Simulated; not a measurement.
YOF

```xyz
6
Lattice="3.8323 0.0000 0.0000 0.0000 3.8323 0.0000 0.0000 0.0000 5.4467" Properties=species:S:1:pos:R:3 pbc="T T T"
Y     0.0153    1.9204    1.5643
Y     1.9193    3.8055    3.8856
F     3.8131    3.7803    0.0115
F     1.8921    1.9121    0.0182
O     1.9135    1.8676    2.7364
O     0.0111    3.7993    2.7125
```

Space group P1; a structure from a database of computed crystals, not necessarily the ambient phase; changed on purpose from its base cell (atoms moved at random by about 0.05 A); not relaxed (largest force 0.4 eV/Å); computed pressure about 3 GPa in this cell.

These are results of Kohn-Sham DFT of a periodic cell, PBE, built-in PAW, not measurements.

The density is the valence pseudo-density of a PAW calculation; it isn't the true density close to the nuclei.

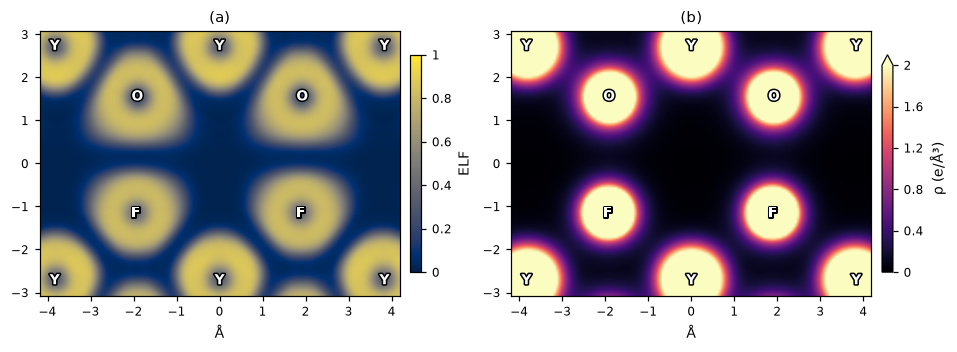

Figure 1. (a) electron localisation function; (b) valence charge density (pseudo) on the (010) plane of the conventional cell.

> What do the fields say about this system?

Atoms in the plane: Y, F and O.
Y–O (2.25 Å): ρ at the midpoint is about 0.46 e/Å³; the ELF peaks at about 0.85 in the valence shell of O, 0.6 Å from its nucleus, and drops to about 0.15 between the two atoms: a largely ionic contact.
Y–F (2.46 Å): ρ is about 0.24 e/Å³ halfway; the ELF is about 0.05 at the midpoint: an ionic contact with no shared pair.
Y–F (2.50 Å): ρ is about 0.22 e/Å³ halfway; the ELF is about 0.05 at the midpoint; a largely ionic contact.
Between the atoms the lowest density in this plane is 0.01 e/Å³.
The features right at Y lie inside the PAW spheres, where the map follows smoothed inner orbitals and isn't to be read closely.

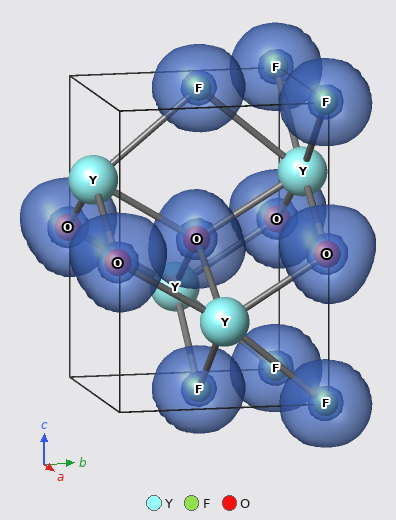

Figure 2. Isosurface of the ELF at 0.7 (blue), seen slightly off an axis. Core shells and regions of very low density are left out. Sticks mark near contacts.

> Where are the electrons localised?

The surface consists of two regions wrapped around F (the valence shell of each) and two regions wrapped around O (the valence shell of each), counted in one cell of 6 atoms. Regions shared between cells count once. Along the contacts the grid gives the following. Y–O (2.20 Å): the ELF peaks at about 0.85 in the valence shell of O, 0.6 Å from its nucleus, and drops to about 0.20 between the two atoms; a closed-shell, largely ionic contact. Y–F (2.42 Å): the ELF is about 0.10 at the midpoint (a closed-shell, largely ionic contact).

> Does the calculation make it a metal, or give it a gap?

It is gapped, with a Kohn–Sham gap of 5.1 eV on the k-point mesh (the band edges may lie off the mesh, which would make the gap smaller).

Time and hardware: the PBE single point behind this (6 atoms in its input) took 15 s (wall time) on 2 threads of Arm Neoverse V2, with a peak memory of 0.48 GiB. The command was `dft run input.yaml --threads 2 --pin off --max-ram 5120MiB --backend cpu --events-out ev --progress --plain --runs-dir out`. The host was shared with other jobs. The program was a development build.
